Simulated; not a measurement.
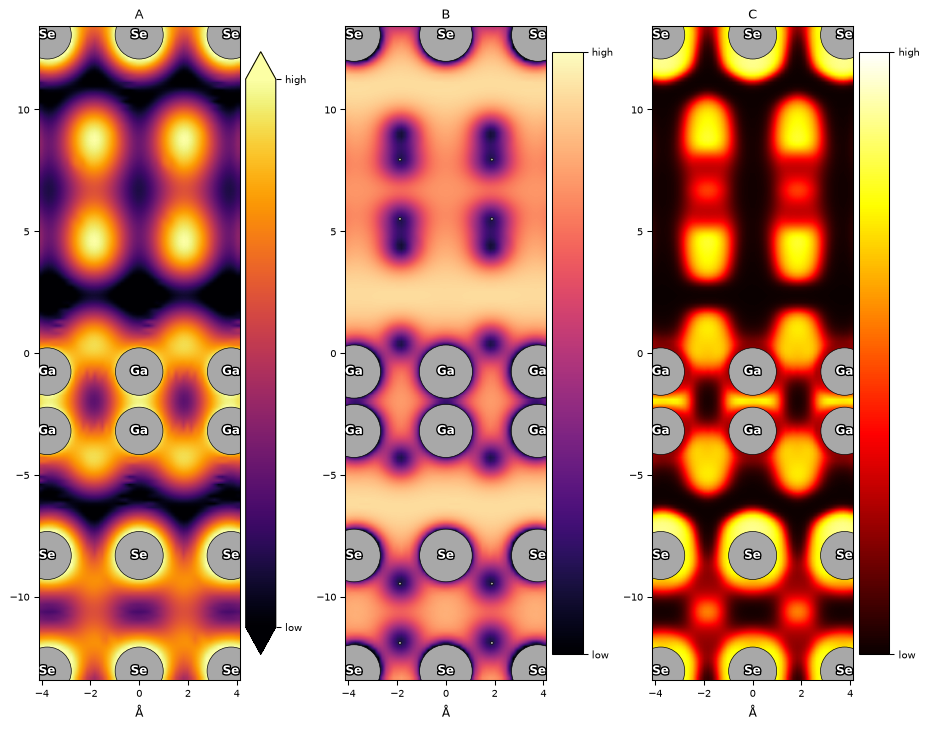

GaSe: 3 fields on the (100) plane of the conventional cell, with unlabelled colour scales. Grey discs cover the atomic cores.

Space group R3m; a structure from a database of computed crystals, not necessarily the ambient phase.

These are results of Kohn-Sham DFT of a periodic cell, r2SCAN, spin-orbit coupling, built-in PAW, not measurements.

```xyz
12
Lattice="3.7742 0.0000 0.0000 -1.8871 3.2685 0.0000 0.0000 0.0000 26.1141" Properties=species:S:1:pos:R:3 pbc="T T T"
Se    0.0000    2.1790    6.3363
Se    0.0000    0.0000   15.0409
Se    1.8871    1.0895   23.7458
Se    1.8871    1.0895    2.3766
Se    0.0000    2.1790   11.0813
Se    0.0000    0.0000   19.7859
Ga    1.8871    1.0895    7.4914
Ga    0.0000    2.1790   16.1962
Ga    0.0000    0.0000   24.9008
Ga    0.0000    0.0000    1.2224
Ga    1.8871    1.0895    9.9273
Ga    0.0000    2.1790   18.6319
```

Question: Match the panels to the quantities (electron localisation function, electrostatic potential energy of an electron and valence pseudo-density).

Answer: Panel A: valence pseudo-density. Panel B: electrostatic potential energy of an electron (low next to the atoms, rising into the space between them). Panel C: electron localisation function. From the grid: Ga–Ga (2.44 Å): the density is about 0.45 e/Å³ at the midpoint; the ELF peaks at about 0.75 between the atoms.

Run time: a run of the r2SCAN band structure with spin-orbit coupling behind this (4 atoms in its input) took 5.1 min (wall time) on one thread of Intel Xeon at 2.3 GHz, with a peak memory of 1.7 GiB. Command: `dft run input.yaml --threads 1 --pin off --max-ram 3584MiB --backend cpu --events-out ev --progress --plain --runs-dir out`. The host was shared with other jobs. The program was a development build.
